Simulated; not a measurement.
Input file:

```
crystal:
  lattice:
    - [0.0, -6.7222579915, 6.3938254255]
    - [5.8216461915, 3.3611289958, 6.3938254255]
    - [-5.8216461915, 3.3611289958, 6.3938254255]
  atoms:
    - { symbol: Ga, position: [0.7268998041, 0.3915687662, 0.3975450182], spin: 0.2 }
    - { symbol: Ga, position: [0.3888723355, 0.3888723355, 0.7222056688] }
    - { symbol: Ga, position: [0.7222056688, 0.7222056688, 0.0555390022] }
    - { symbol: Ga, position: [0.0555390022, 0.3888723355, 0.0555390022] }
    - { symbol: Ga, position: [0.3888723355, 0.7222056688, 0.3888723355] }
    - { symbol: Ga, position: [0.7222056688, 0.0555390022, 0.7222056688] }
    - { symbol: Ga, position: [0.0555390022, 0.7222056688, 0.7222056688] }
    - { symbol: Ga, position: [0.3888723355, 0.0555390022, 0.0555390022] }
    - { symbol: Ga, position: [0.0555390022, 0.0555390022, 0.3888723355] }
    - { symbol: Ga, position: [0.7875719652, 0.448309687, 0.780876861], spin: 0.2 }
    - { symbol: Ga, position: [0.4444278911, 0.4444278911, 0.1110945577] }
    - { symbol: Ga, position: [0.7843666092, 0.7672630581, 0.4529427264], spin: 0.2 }
    - { symbol: Ga, position: [0.1076222627, 0.4406656064, 0.4475176273], spin: 0.2 }
    - { symbol: Ga, position: [0.4444278911, 0.7777612244, 0.7777612244] }
    - { symbol: Ga, position: [0.7777612244, 0.1110945577, 0.1110945577] }
    - { symbol: Ga, position: [0.1110945577, 0.7777612244, 0.1110945577] }
    - { symbol: Ga, position: [0.4444278911, 0.1110945577, 0.4444278911] }
    - { symbol: Ga, position: [0.1110945577, 0.1110945577, 0.7777612244] }
    - { symbol: Si, position: [0.8436088732, 0.5208510404, 0.5145336939], spin: 0.2 }
    - { symbol: P, position: [0.5135721089, 0.5135721089, 0.8469054423] }
    - { symbol: P, position: [0.8469054423, 0.8469054423, 0.1802387756] }
    - { symbol: P, position: [0.1802387756, 0.5135721089, 0.1802387756] }
    - { symbol: P, position: [0.5135721089, 0.8469054423, 0.5135721089] }
    - { symbol: P, position: [0.8469054423, 0.1802387756, 0.8469054423] }
    - { symbol: P, position: [0.1802387756, 0.8469054423, 0.8469054423] }
    - { symbol: P, position: [0.5135721089, 0.1802387756, 0.1802387756] }
    - { symbol: P, position: [0.1802387756, 0.1802387756, 0.5135721089] }
    - { symbol: P, position: [0.5691276645, 0.2357943312, 0.5691276645] }
    - { symbol: P, position: [0.2357943312, 0.2357943312, 0.9024609978] }
    - { symbol: P, position: [0.5691276645, 0.5691276645, 0.2357943312] }
    - { symbol: P, position: [0.9024609978, 0.2357943312, 0.2357943312] }
    - { symbol: P, position: [0.2357943312, 0.5691276645, 0.5691276645] }
    - { symbol: P, position: [0.5691276645, 0.9024609978, 0.9024609978] }
    - { symbol: P, position: [0.9024609978, 0.5691276645, 0.9024609978] }
    - { symbol: P, position: [0.2357943312, 0.9024609978, 0.2357943312] }
    - { symbol: P, position: [0.9024609978, 0.9024609978, 0.5691276645] }
  host:
    lattice:
      - [3.881097461, 0.0, 0.0]
      - [-1.9405487305, 3.3611289958, 0.0]
      - [0.0, 0.0, 6.3938254255]
    atoms:
      - { symbol: Ga, position: [0.6666666667, 0.3333333333, 0.4999503398] }
      - { symbol: Ga, position: [0.3333333333, 0.6666666667, -4.96602e-05] }
      - { symbol: P, position: [0.6666666667, 0.3333333333, 0.8740496602] }
      - { symbol: P, position: [0.3333333333, 0.6666666667, 0.3740496602] }
basis:
  ecutwfc: 420
  xc_grid: 2
kpoints:
  mp_grid: { grid: [2, 2, 2], shift: [0.5, 0.5, 0.5] }
hamiltonian:
  xc: pbe
scf:
  occupations: { method: gaussian, width: 0.01 }
output:
  forces: true
  stress: false
  eigenvalues: true
  populations: true
  charged_corrections:
    defect_position: [0.84690544, 0.51357211, 0.51357211]
    epsilon: [[12.1749, 0.0, 0.0], [0.0, 12.1749, 0.0], [0.0, 0.0, 12.9625]]
  write_density: true
  write_potential: true
  elf: true
  volumetric_format: npy
magnetization:
  spin_polarized: true
relax:
  adjacent_minimum: "off"
  f_tol: 0.025
  max_steps: 45
```

Command:

```sh
dft run input.yaml --threads 4 --pin off --max-ram 10240MiB --backend cpu --events-out ev --progress --plain --runs-dir out
```

The fields are those of the run's last geometry, not of the input's.

The program warned that a starting moment wasn't kept; spin-polarised, but the moments vanished.

Method: DFT PBE, scalar-relativistic, plane waves, PAW.

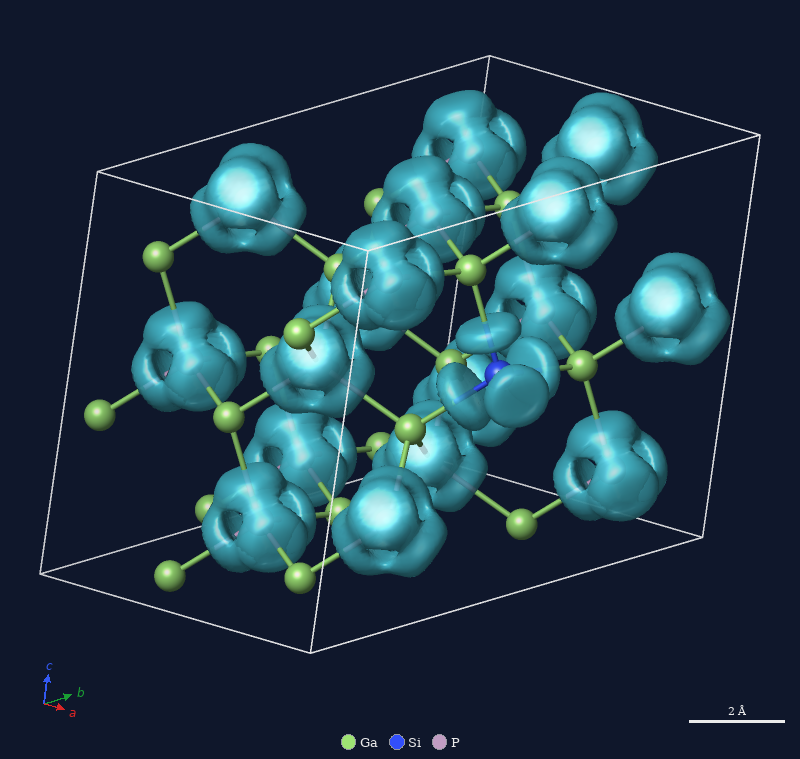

Ga$_{18}$SiP$_{17}$ (cell with a defect). Isosurface of the ELF at 0.75 (cyan), seen at an oblique angle. Only the valence region is drawn (cores and ρ < 0.01 e/Å³ removed). Sticks mark near contacts.

In a PAW calculation such maps are meaningful between the atoms, not at the nuclei.

Identify the bonds, lone pairs and shells in this picture.

Answer. The surface consists of four regions between bonded Ga–Si atoms (shared pairs) and 17 regions on P in which the atom's valence shell and bonds are merged, counted in one cell of 36 atoms. Regions shared between cells count once. Along the contacts the grid gives the following. Ga–P (2.37 Å): the ELF peaks at about 0.90 between the atoms; a shared electron pair. Ga–Si (2.37 Å): the ELF peaks at about 0.95 between the atoms: a covalent bond.

Run time: the PBE relaxation behind this (36 atoms in its input) took 4.7 min of wall time on 4 threads of Intel Xeon Platinum 8259CL (Skylake/Cascade Lake), with a peak memory of 3.2 GiB. The machine was shared with other jobs. The program was a development build.
